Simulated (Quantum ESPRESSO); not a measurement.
## A series of single points on LiPd

System: LiPd (P-6m2, 2 atoms in the cell).
Method: Kohn-Sham DFT of a periodic cell, PBE, SSSP 1.3 efficiency PBE, no spin polarisation (Quantum ESPRESSO 7.5).

The 7 runs differ only in the geometry, by an even scaling of the cell at fixed fractional positions. The structure derives from an entry of the Crystallography Open Database.

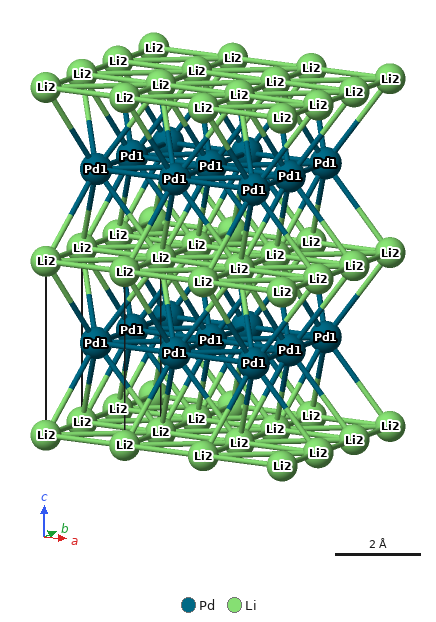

Figure 1. The structure of run 4 (ball-and-stick view of the cell of the calculation, repeated 3 × 3 × 2, seen slightly off an axis; atoms are numbered from 1 in the order of the input).

**Input of run 4**
```
&CONTROL
  calculation = 'scf'
  prefix = 'pwscf'
  outdir = './tmp'
  pseudo_dir = './pseudo'
  tprnfor = .true.
  tstress = .true.
  disk_io = 'nowf'
/
&SYSTEM
  ibrav = 0
  nat = 2
  ntyp = 2
  ecutwfc = 60
  ecutrho = 440
  nbnd = 17
  occupations = 'smearing'
  smearing = 'fd'
  degauss = 0.00367493
/
&ELECTRONS
  conv_thr = 4d-10
  electron_maxstep = 120
  mixing_beta = 0.5
/
ATOMIC_SPECIES
Pd   106.4200 Pd_ONCV_PBE-1.0.oncvpsp.upf
Li     6.9400 li_pbe_v1.4.uspp.F.UPF
CELL_PARAMETERS angstrom
   2.7673000000    0.0000000000    0.0000000000
  -1.3836500000    2.3965520999    0.0000000000
   0.0000000000    0.0000000000    4.1306000000
ATOMIC_POSITIONS crystal
Pd     0.3333333333    0.6666666667    0.5000000000
Li     0.0000000000    0.0000000000    0.0000000000
K_POINTS automatic
11 11 7 0 0 0
```

Command:
```bash
OMP_NUM_THREADS=1 pw.x -in pw.in > pw.out
```

Lattice vectors (Å) and fractional positions of run 4:
```
   2.767300    0.000000    0.000000
  -1.383650    2.396552    0.000000
   0.000000    0.000000    4.130600
Pd  0.333333  0.666667  0.500000
Li  0.000000  0.000000  0.000000
```

Run 6 differs from it as follows:
```diff
-   2.7673000000    0.0000000000    0.0000000000
-  -1.3836500000    2.3965520999    0.0000000000
-   0.0000000000    0.0000000000    4.1306000000
+   2.8037160182    0.0000000000    0.0000000000
+  -1.4018580091    2.4280892968    0.0000000000
+   0.0000000000    0.0000000000    4.1849562334
```

**Results, with one run withheld**

| run | volume per atom (Å³) | free energy per atom, from the lowest run given (meV) | pressure (GPa) |
| --- | --- | --- | --- |
| 1 | 12.875 | 32.58 | 9.28 |
| 2 | 13.149 | 18.74 | 6.75 |
| 3 | 13.423 | 8.99 | 4.50 |
| 4 | 13.697 | 2.88 | 2.50 |
| 5 | 13.971 | 0.00 | 0.71 |
| 6 | 14.245 | ? | ? |
| 7 | 14.519 | 2.59 | −2.29 |

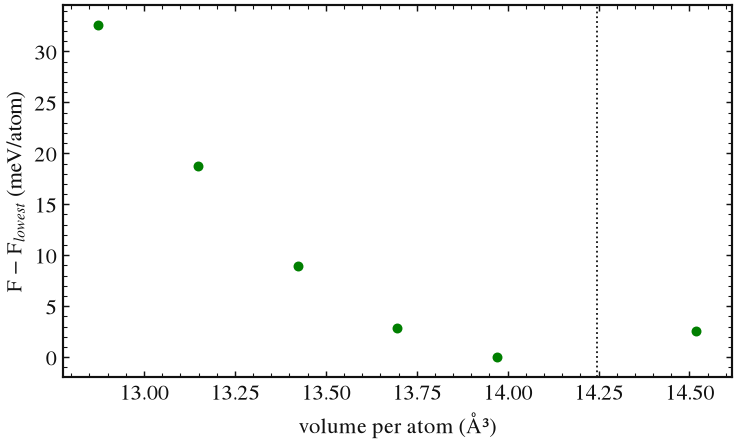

Figure 2. Free energy per atom of the runs given; the dotted line marks run 6.

Estimate the energy of run 6 from the others.

A cubic polynomial in V^(−2/3) (the Birch–Murnaghan form), fitted to the 6 runs given, misses them by under 0.01 meV per atom. With x = V^(−2/3) − 0.17562 Å⁻², it reads F = 4.9107 + 2437.5 x + 2.8657e+05 x² + 7.7138e+05 x³ (meV per atom). At run 6 it gives 0.01 meV per atom, and the run itself gives 0.01. The slope of the fit gives a pressure −dF/dV of −0.79 GPa there, and the run prints −0.88 GPa. The two needn't agree exactly: the fit is approximate, and the printed stress carries an error of its own. The fit has its minimum at 14.106 Å³ per atom, where V d²F/dV² gives 81.9 GPa. Cell shape and fractional positions are held, so this is the stiffness under even scaling; the relaxed bulk modulus wasn't computed.

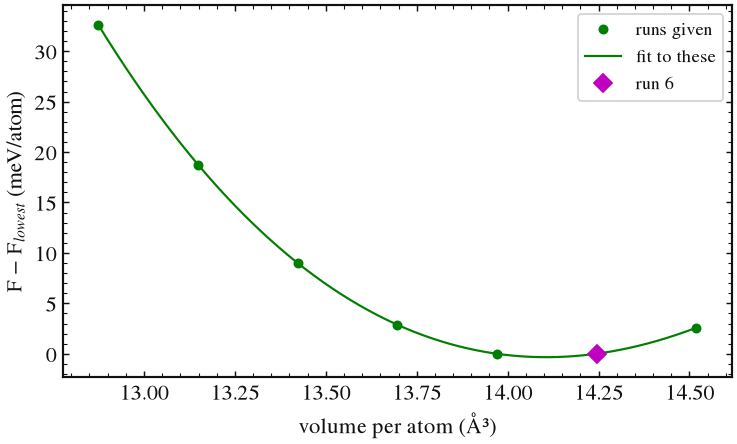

Figure 3. The fit and the withheld run.

**Some lines of the output (run 6)**
```
[...]
     total energy              =    -267.59646702 Ry
     total energy              =    -267.69681649 Ry
     total energy              =    -267.74121173 Ry
     total energy              =    -267.74310788 Ry
     total energy              =    -267.74344349 Ry
     total energy              =    -267.74347436 Ry
     total energy              =    -267.74347497 Ry
     total energy              =    -267.74347512 Ry
     total energy              =    -267.74347513 Ry
     the Fermi energy is    11.2736 ev
!    total energy              =    -267.74347513 Ry
     The total energy is F=E-TS. E is the sum of the following terms:
     Computing stress (Cartesian axis) and pressure
          total   stress  (Ry/bohr**3)                   (kbar)     P=       -8.76
```

Time and hardware: 7 timed runs behind this (PBE single point; inputs of 2 atoms) took 18 to 26 s of wall time each (median 19 s), on one thread of Arm Neoverse V1. The hosts were shared, so the times are rough.
